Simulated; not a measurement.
**Two runs on Pt16Te23F**

System: Pt16Te23F (defect cell, 40 atoms in the cell).
Method of run 1: DFT PBE, scalar-relativistic, plane waves, PAW, spin-polarised.

The structure derives from a Materials Project entry. Text and figures count atoms from 1; the logs count them from 0 in places.

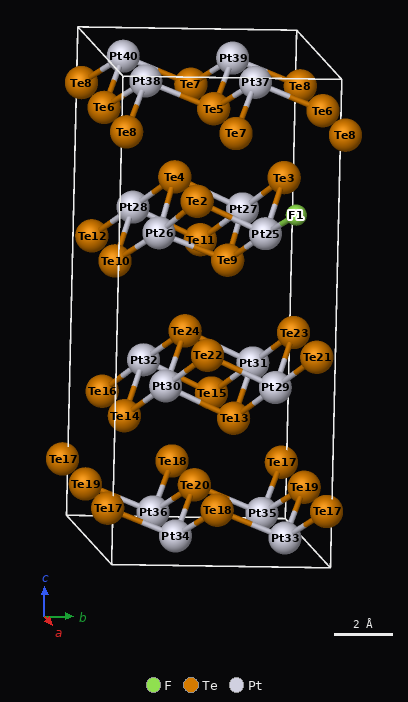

The structure (ball-and-stick view of the reduced cell, seen slightly off an axis; atoms are numbered from 1 in the order of the input). An atom can appear more than once, as a periodic image.

### The input, run 1
```yaml
crystal:
  lattice:
    - [6.957918, -4.017536, 0.0]
    - [6.957918, 4.017536, 0.0]
    - [-2.337081, 0.0, 17.762142]
  atoms:
    - { symbol: F, position: [0.0956465074, 0.1731528697, 0.7113364406], spin: 0.2 }
    - { symbol: Te, position: [0.1268009906, 0.6210492439, 0.7335063147] }
    - { symbol: Te, position: [0.6255775554, 0.1205895347, 0.7351378709] }
    - { symbol: Te, position: [0.6241738299, 0.6205170908, 0.7333331785] }
    - { symbol: Te, position: [0.4772104807, 0.4814585133, 0.8886749857] }
    - { symbol: Te, position: [0.4776915513, 0.9817920396, 0.8879223671] }
    - { symbol: Te, position: [0.9776815071, 0.4822472851, 0.8883130835] }
    - { symbol: Te, position: [0.9779600544, 0.9820719203, 0.8883098609] }
    - { symbol: Te, position: [0.4421728462, 0.40878384, 0.5825447417] }
    - { symbol: Te, position: [0.4292096494, 0.9258969537, 0.5789316271] }
    - { symbol: Te, position: [0.9290408355, 0.4330136307, 0.5752815513] }
    - { symbol: Te, position: [0.9390449323, 0.9267366871, 0.5787682018] }
    - { symbol: Te, position: [0.3792849767, 0.3782033325, 0.2654826172] }
    - { symbol: Te, position: [0.3820704339, 0.8767076043, 0.2669703197] }
    - { symbol: Te, position: [0.8805841387, 0.3760396522, 0.2667617634] }
    - { symbol: Te, position: [0.8781259148, 0.8757565482, 0.2671337495] }
    - { symbol: Te, position: [0.0156510551, 0.0205808699, 0.1136899735] }
    - { symbol: Te, position: [0.0162503848, 0.5202173849, 0.1128441728] }
    - { symbol: Te, position: [0.5169106813, 0.0192015542, 0.11276995] }
    - { symbol: Te, position: [0.5165166038, 0.5212868952, 0.1143606586] }
    - { symbol: Te, position: [0.072095487, 0.0695315028, 0.4234481664] }
    - { symbol: Te, position: [0.0749925032, 0.5684441958, 0.4237899458] }
    - { symbol: Te, position: [0.5707072637, 0.0728341295, 0.423753237] }
    - { symbol: Te, position: [0.5706892637, 0.5684440043, 0.4239057086] }
    - { symbol: Pt, position: [0.2752121152, 0.274293771, 0.6545342523], spin: 0.2 }
    - { symbol: Pt, position: [0.286104238, 0.7589322567, 0.6519266254], spin: 0.2 }
    - { symbol: Pt, position: [0.7807138867, 0.2745848661, 0.6545164071], spin: 0.2 }
    - { symbol: Pt, position: [0.7783981066, 0.775652921, 0.6548516877] }
    - { symbol: Pt, position: [0.2259687211, 0.2232849633, 0.3449447401] }
    - { symbol: Pt, position: [0.2255488852, 0.7244756843, 0.3447796197] }
    - { symbol: Pt, position: [0.7263878784, 0.2229850424, 0.3449838095] }
    - { symbol: Pt, position: [0.7270495902, 0.7222933918, 0.3477802858] }
    - { symbol: Pt, position: [0.172015004, 0.1747501149, 0.0426586563] }
    - { symbol: Pt, position: [0.1732083941, 0.6747870129, 0.0432270986] }
    - { symbol: Pt, position: [0.6700325057, 0.1773391563, 0.0428453783] }
    - { symbol: Pt, position: [0.6712324123, 0.6744516933, 0.0422391611] }
    - { symbol: Pt, position: [0.3230234066, 0.3258842919, 0.9592589743] }
    - { symbol: Pt, position: [0.3232891541, 0.826837742, 0.9587625157] }
    - { symbol: Pt, position: [0.823767151, 0.3266281042, 0.958535504] }
    - { symbol: Pt, position: [0.8228656596, 0.8269734901, 0.9589627193] }
magnetization:
  spin_polarized: true
basis:
  ecutwfc: 420
  fft_grid_basis: typed
kpoints:
  mp_grid: { grid: [2, 2, 1] }
hamiltonian:
  xc: pbe
  pseudopotentials: { kind: paw }
scf:
  occupations: { method: gaussian, width: 0.05 }
output:
  forces: true
  stress: false
  eigenvalues: true
  bader: true
  write_density: true
  volumetric_format: npy
  populations: true
```

Launched with:
```bash
dft run input.yaml --threads 8 --pin off --max-ram 16384MiB --backend cpu --events-out ev --progress --plain --runs-dir out
```

Hardware: 8 threads of Arm Neoverse V2, 24 GiB of memory available, shared host.

### Output, shortened to warnings, some set-up lines, iterations and results (run 1)
```
WARN: the starting moments were not kept: the SCF closed with an absolute magnetisation of 2.4e-5 μB, where they sum to 0.8 μB in size (4 sites). That is at most 0.1 of that sum. Measured as dr2_m measures the in/out step, that magnetisation stands 1.2e-11 eV from none, at or under the dr2_threshold of 1.0e-7 eV: it is no larger than a step whose dr2_m would equal this threshold. The system may …
Basis set: ecut = 420 eV, 19463 PW (Γ), exchange–correlation on 108×108×240 points (8 copies of the dense FFT grid, shifted against one another)
Symmetry: 1 space group operations
k-points: 4
Initial density: superposition of atomic densities (chi_scale 0.1, normalization cell, long waves 79 % of neutral atoms (reshape's long-wave potential 1.79 eV rms, cloud 1.95 Å wide))
[...]
SCF iter   1: F=—  HF=-361735.124868 eV  |F-HF|=—  |Δ(HF+E_count)|=         —  Δρ=4.34e-2 (↑4.19e-2 ↓4.34e-2)  dr2=9.70e1  dr2_m=6.74e-2  M=0.589 μB ∫|m|=0.717 μB  β_m=0.30  …
SCF iter   2: F=—  HF=-361732.222733 eV  |F-HF|=—  |Δ(HF+E_count)|=         —  Δρ=2.35e-2 (↑1.91e-2 ↓2.35e-2)  dr2=4.68e1  dr2_m=2.38e-1  M=0.740 μB ∫|m|=0.954 μB  β_m=0.30  …
SCF iter   3: F=—  HF=-361729.598496 eV  |F-HF|=—  |Δ(HF+E_count)|=    2.62e0  Δρ=1.36e-2 (↑1.36e-2 ↓1.21e-2)  dr2=2.60e1  dr2_m=5.86e-2  M=0.147 μB ∫|m|=0.290 μB  β_m=0.45  …
SCF iter   4: F=—  HF=-361728.304803 eV  |F-HF|=—  |Δ(HF+E_count)|=    1.29e0  Δρ=6.03e-3 (↑5.48e-3 ↓6.03e-3)  dr2=1.02e1  dr2_m=9.42e-3  M=0.040 μB ∫|m|=0.085 μB  β_m=0.56  …
SCF iter   5: F=—  HF=-361728.500929 eV  |F-HF|=—  |Δ(HF+E_count)|=   1.96e-1  Δρ=2.83e-3 (↑2.73e-3 ↓2.83e-3)  dr2=1.52e0  dr2_m=3.93e-3  M=0.021 μB ∫|m|=0.036 μB  β_m=0.75  …
[... 9 lines ...]
SCF iter  15: F=—  HF=-361728.436567 eV  |F-HF|=—  |Δ(HF+E_count)|=   5.13e-7  Δρ=4.31e-6 (↑4.31e-6 ↓4.27e-6)  dr2=2.46e-6  dr2_m=1.72e-10  M=-0.000 μB ∫|m|=0.000 μB  …
SCF iter  16: F=—  HF=-361728.436567 eV  |F-HF|=—  |Δ(HF+E_count)|=   2.12e-7  Δρ=2.85e-6 (↑2.80e-6 ↓2.85e-6)  dr2=1.49e-6  dr2_m=3.19e-10  M=-0.000 μB ∫|m|=0.000 μB  …
SCF iter  17: F=—  HF=-361728.436567 eV  |F-HF|=—  |Δ(HF+E_count)|=   9.72e-9  Δρ=2.07e-6 (↑2.07e-6 ↓1.85e-6)  dr2=4.41e-7  dr2_m=2.12e-10  M=-0.000 μB ∫|m|=0.000 μB  …
SCF iter  18: F=-361728.436567 eV  HF=-361728.436567 eV  |F-HF|=6.48e-8  |Δ(HF+E_count)|=   2.72e-8  Δρ=9.94e-7 (↑9.67e-7 ↓9.94e-7)  dr2=9.01e-8  dr2_m=3.76e-11  M=-0.000 μB …
SCF 1 converged in 18 iterations: F = -361728.436567 eV  dr2 = 9.01e-8
WARN: the starting moments were not kept: the SCF closed with an absolute magnetisation of 2.4e-5 μB, where they sum to 0.8 μB in size (4 sites). That is at most 0.1 of that sum. Measured as dr2_m measures the in/out step, that magnetisation stands 1.2e-11 eV from none, at or under the …
SCF converged after 18 iterations
Magnetization: -0.0000 μB (331.5000 up, 331.5000 down)
Absolute magnetization: 0.0000 μB (∫|ρ↑−ρ↓|, with the PAW one-centre terms)
Spin contamination: 0.0000 ħ² per cell (⟨S²⟩ above its minimum at these occupations)
[...]
```

Run 2 used a changed input.

### The two runs side by side

| quantity | run 1 | run 2 |
| --- | --- | --- |
| outcome | converged | converged |
| free energy per atom (eV) | −9043.2109 | −9043.5288 |
| energy per atom, smearing taken to zero (eV) | −9043.2104 | −9043.5284 |
| net moment of the cell (μB) | 0.00 | 0.00 |
| absolute moment of the cell (μB) | 0.00 | 0.00 |
| largest force (eV/Å) | 0.046 | 0.108 |
| SCF iterations | 18 | 18 |
| irreducible k-points | 4 | 4 |
| plane waves at Γ | 19463 | 19463 |
| wall time (shared host) | 2.4 min | 2.4 min |

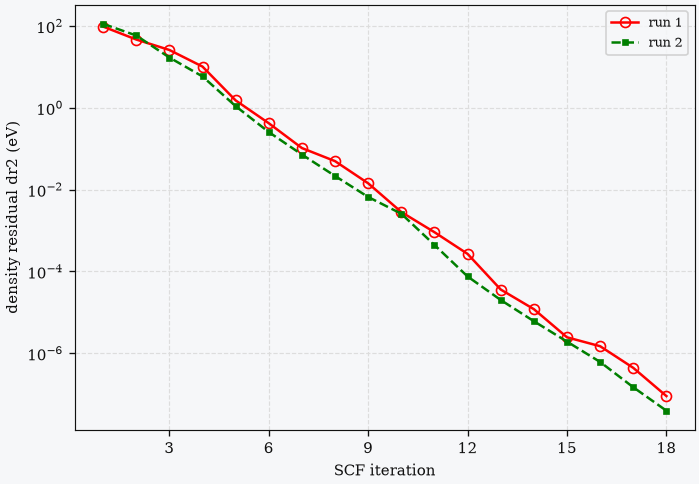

Convergence of the two runs: density residual dr2 against the SCF iteration. Run 1 takes 18 iterations in all, and run 2 takes 18.

Which change of the input explains these differences?

The change (lines with − go, lines with + come):
```diff
+total_charge: 1
```

The total energies belong to different systems, so their difference says nothing on which is more stable or more accurate. The largest force goes from 0.046 to 0.108 eV/Å. A charged cell is computed with a uniform neutralising background, so its energy and pressure depend on the cell and aren't those of a real crystal. The number of SCF iterations is the same.

### Output, shortened to warnings, some set-up lines, iterations and results (run 2)
```
WARN: the starting moments were not kept: the SCF closed with an absolute magnetisation of 9.6e-6 μB, where they sum to 0.8 μB in size (4 sites). That is at most 0.1 of that sum. Measured as dr2_m measures the in/out step, that magnetisation stands 1.5e-12 eV from none, at or under the dr2_threshold of 1.0e-7 eV: it is no larger than a step whose dr2_m would equal this threshold. The system may …
Basis set: ecut = 420 eV, 19463 PW (Γ), exchange–correlation on 108×108×240 points (8 copies of the dense FFT grid, shifted against one another)
Symmetry: 1 space group operations
k-points: 4
Initial density: superposition of atomic densities (chi_scale 0.1, normalization cell, long waves 79 % of neutral atoms scaled as one to the charged cell's electrons (reshape's long-wave potential 1.79 eV rms, cloud 1.95 Å wide))
[...]
SCF iter   1: F=—  HF=-361746.960844 eV  |F-HF|=—  |Δ(HF+E_count)|=         —  Δρ=4.39e-2 (↑4.00e-2 ↓4.39e-2)  dr2=1.13e2  dr2_m=1.37e-1  M=0.921 μB ∫|m|=1.010 μB  β_m=0.30  …
SCF iter   2: F=—  HF=-361745.096616 eV  |F-HF|=—  |Δ(HF+E_count)|=    1.86e0  Δρ=2.47e-2 (↑1.82e-2 ↓2.47e-2)  dr2=5.87e1  dr2_m=4.04e-1  M=1.055 μB ∫|m|=1.226 μB  β_m=0.44  …
SCF iter   3: F=—  HF=-361740.857073 eV  |F-HF|=—  |Δ(HF+E_count)|=    4.24e0  Δρ=1.47e-2 (↑9.10e-3 ↓1.47e-2)  dr2=1.70e1  dr2_m=4.16e-1  M=0.138 μB ∫|m|=0.270 μB  β_m=0.58  …
SCF iter   4: F=—  HF=-361741.283176 eV  |F-HF|=—  |Δ(HF+E_count)|=   4.26e-1  Δρ=3.20e-3 (↑3.20e-3 ↓3.20e-3)  dr2=5.86e0  dr2_m=9.28e-4  M=0.069 μB ∫|m|=0.094 μB  β_m=0.60  …
SCF iter   5: F=—  HF=-361741.220694 eV  |F-HF|=—  |Δ(HF+E_count)|=   6.25e-2  Δρ=4.89e-3 (↑2.99e-3 ↓4.89e-3)  dr2=1.10e0  dr2_m=7.15e-2  M=0.025 μB ∫|m|=0.084 μB  β_m=0.80  …
[... 9 lines ...]
SCF iter  15: F=—  HF=-361741.153445 eV  |F-HF|=—  |Δ(HF+E_count)|=   2.49e-7  Δρ=5.33e-6 (↑5.33e-6 ↓4.53e-6)  dr2=1.93e-6  dr2_m=3.36e-9  M=0.000 μB ∫|m|=0.000 μB  β_m=0.78  …
SCF iter  16: F=—  HF=-361741.153445 eV  |F-HF|=—  |Δ(HF+E_count)|=   8.86e-8  Δρ=1.91e-6 (↑1.91e-6 ↓1.87e-6)  dr2=6.14e-7  dr2_m=3.13e-10  M=0.000 μB ∫|m|=0.000 μB  β_m=0.83 …
SCF iter  17: F=—  HF=-361741.153445 eV  |F-HF|=—  |Δ(HF+E_count)|=   4.70e-8  Δρ=1.07e-6 (↑1.06e-6 ↓1.07e-6)  dr2=1.48e-7  dr2_m=2.32e-11  M=0.000 μB ∫|m|=0.000 μB  β_m=0.82 …
SCF iter  18: F=-361741.153445 eV  HF=-361741.153445 eV  |F-HF|=2.49e-8  |Δ(HF+E_count)|=   6.11e-9  Δρ=7.45e-7 (↑7.31e-7 ↓7.45e-7)  dr2=3.95e-8  dr2_m=3.97e-12  M=0.000 μB …
SCF 1 converged in 18 iterations: F = -361741.153445 eV  dr2 = 3.95e-8
WARN: the starting moments were not kept: the SCF closed with an absolute magnetisation of 9.6e-6 μB, where they sum to 0.8 μB in size (4 sites). That is at most 0.1 of that sum. Measured as dr2_m measures the in/out step, that magnetisation stands 1.5e-12 eV from none, at or under the …
SCF converged after 18 iterations
Magnetization: 0.0000 μB (331.0000 up, 331.0000 down)
Absolute magnetization: 0.0000 μB (∫|ρ↑−ρ↓|, with the PAW one-centre terms)
Spin contamination: 0.0000 ħ² per cell (⟨S²⟩ above its minimum at these occupations)
[...]
```

For both runs: Warnings: starting moments were lost or changed. Spin–orbit coupling is left out, which matters for Pt. For run 2: The cell is charged and computed with a neutralising background, so its energy and pressure depend on the cell and aren't those of a real crystal.
